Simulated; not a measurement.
Run report: TaN, single-point calculation (part 1 of 2)

System: TaN (P-6m2, 2 atoms in the cell).
Method: DFT r2SCAN+U, scalar-relativistic, plane waves, PAW, Ueff = 3 eV on Ta atom 1 d, spin-polarised.

The structure derives from an entry of the Crystallography Open Database. It belongs to a series of runs on one base structure; here: random orbitals: random, high filling. Figures and captions count atoms from 1; the log counts them from 0 in places.

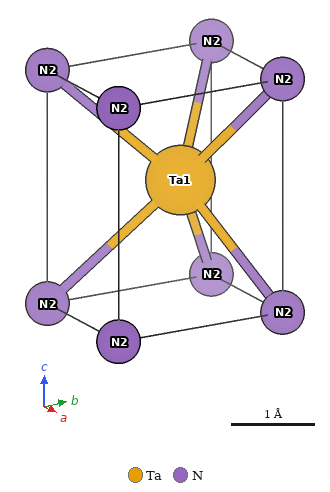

Fig. 1: The structure as given in the input (ball-and-stick view of the cell of the calculation, seen slightly off an axis; atoms are numbered from 1 in the order of the input).

Results in brief:

| quantity | value |
| --- | --- |
| outcome | converged |
| space group (tolerance 0.01 Å) | P-6m2 (187) |
| electrons treated | 18 |
| free energy | −10328.4111 eV |
| Fermi energy | 20.405 eV |
| gap on the k-point mesh | none (metallic) |
| net moment of the cell | 0.00 μB |
| integrated absolute moment | 0.00 μB |
| pressure | 2.66 GPa |
| largest force (length of the vector) | under 0.001 eV/Å |
| hardware | 2 threads of Arm Neoverse V2, 24 GiB of memory available, shared host |
| wall time | 42 s (CPU time 83 s) |
| peak memory | 0.51 GiB |

Notes:

Warnings of the run: starting moments were lost or changed; the typed occupations were not kept; no lower state was ruled out; the occupation matrices lower the symmetry. Spin–orbit coupling is left out, which matters for Ta.

Input file:
```yaml
crystal:
  lattice:
    - [2.93800111, 0.0, 0.0]
    - [-1.46900055, 2.5443836, 0.0]
    - [0.0, 0.0, 2.88300221]
  atoms:
    - { symbol: Ta, position: [0.3333333333, 0.6666666667, 0.5], spin: 2.0 }
    - { symbol: "N", position: [0.0, 0.0, 0.0] }
basis:
  ecutwfc: 500
  ecutrho_ratio: 4
kpoints:
  mp_grid: { grid: [7, 7, 7] }
hamiltonian:
  xc: r2scan
  hubbard:
    sites:
      - { site: 0, l: d, u_eff: 3.0, starting_ns: [{ spin: up, occupation_matrix: s0up }, { spin: down, occupation_matrix: s0down }] }
    occupation_matrices:
      s0up:
        matrix:
          - [0.05451, 0.05118, -0.01722, 0.16758, -0.02434]
          - [0.05118, 0.34658, -0.42721, 0.13588, -0.00058]
          - [-0.01722, -0.42721, 0.67225, 0.09693, -0.04477]
          - [0.16758, 0.13588, 0.09693, 0.88447, -0.13415]
          - [-0.02434, -0.00058, -0.04477, -0.13415, 0.0422]
      s0down:
        matrix:
          - [0.02, 0.0, 0.0, 0.0, 0.0]
          - [0.0, 0.02, 0.0, 0.0, 0.0]
          - [0.0, 0.0, 0.02, 0.0, 0.0]
          - [0.0, 0.0, 0.0, 0.02, 0.0]
          - [0.0, 0.0, 0.0, 0.0, 0.02]
    ns_hold: { iters: 5 }
scf:
  occupations: { method: gaussian, width: 0.05 }
  lower_state_search: "off"
  max_iter: 150
output:
  forces: true
  stress: true
  eigenvalues: true
  populations: true
  hubbard: { sites: [{ site: 0, l: d }] }
  write_density: true
  write_potential: true
  elf: true
  volumetric_format: npy
magnetization:
  spin_polarized: true
```

Command:
```bash
dft run input.yaml --threads 2 --pin off --max-ram 3072MiB --backend cpu --events-out ev --progress --plain --runs-dir out
```

What the program printed:
```
Warning: crystal.symmetry: narrowed to the stabiliser of the occupation matrices — unitary ops 12 → 1; lowered by the specified shell (site 0, l: d); largest admitted image defect 4.4e-16, smallest excluded 2.7e-1 — at a splitting's scale: the group the occupation matrices' own texture admits
Ta: projections on atomic orbitals take those of the free atom [Kr 4d10 4f14] 5s2 5p6 5d3 6s2, of charge +0.00 (hamiltonian.pseudopotentials.projection_atoms); the dataset's partial waves leave at most 6.0e-5 of an orbital's norm unspanned inside its sphere
N: projections on atomic orbitals take those of the free atom [He] 2s2 2p3, of charge +0.00 (hamiltonian.pseudopotentials.projection_atoms); the dataset's partial waves leave at most 9.3e-9 of an orbital's norm unspanned inside its sphere
Engine: dft, aarch64-unknown-linux-gnu
Pseudopotentials: kind: paw
Pseudopotential: Ta, paw, valence charge 13, recommended cutoff 500 eV (meta_gga), Ta.paw
Pseudopotential: N, paw, valence charge 5, recommended cutoff 500 eV (meta_gga), N.paw
Functional definition: r2SCAN
  parameter k0 = 0.174
  parameter k1 = 0.065
  parameter a1 = 4.9479
  exchange = r2scan_x(k0 = k0, k1 = k1, a1 = a1)
  correlation = r2scan_c
Crystal: 2 atoms, lattice volume = 21.552 Å³
Basis set: ecut = 500 eV, 551 PW (Γ), exchange–correlation on 96×96×96 points (64 copies of the dense FFT grid, shifted against one another)
Bands: 14, of which v1, the nominal top of the filled ones, is band 9 counted from 1 (8 counted from 0)
Symmetry: 1 space group operations
k-points: 172 of 343 (time reversal used)
Non-local potential: Ta, projectors of the file, l = 0: 3, l = 1: 2, l = 2: 2, l = 3: 1
Non-local potential: N, projectors of the file, l = 0: 2, l = 1: 2, l = 2: 1
PAW form: soft (Blöchl's): semilocal exchange-correlation on the pseudo side does not see the compensation charge
PAW frozen core: Ta, regenerated for the run's functional (the file was generated under x = pbe(κ = 0.804, μ = 0.2195149727645171), c = pbe(β = 0.06672455060314922))
PAW frozen core: N, regenerated for the run's functional (the file was generated under x = pbe(κ = 0.804, μ = 0.2195149727645171), c = pbe(β = 0.06672455060314922))
PAW one-centre angular grid: Ta, 590 points (default); XC on 160 Gauss nodes
PAW one-centre angular grid: N, 302 points (default); XC on 160 Gauss nodes
Initial density: superposition of atomic densities (chi_scale 0.1, normalization cell, long waves kept (reshape's long-wave potential 0.00 eV rms))
Starting moments: Σ|m| = 2 μB on 1 of 2 sites
Initial wavefunctions: pseudopotential atomic-orbital guess
Functional: x = r2scan, c = r2scan; τ floored in thin density (d = 2e-4 eV/Å³)
```
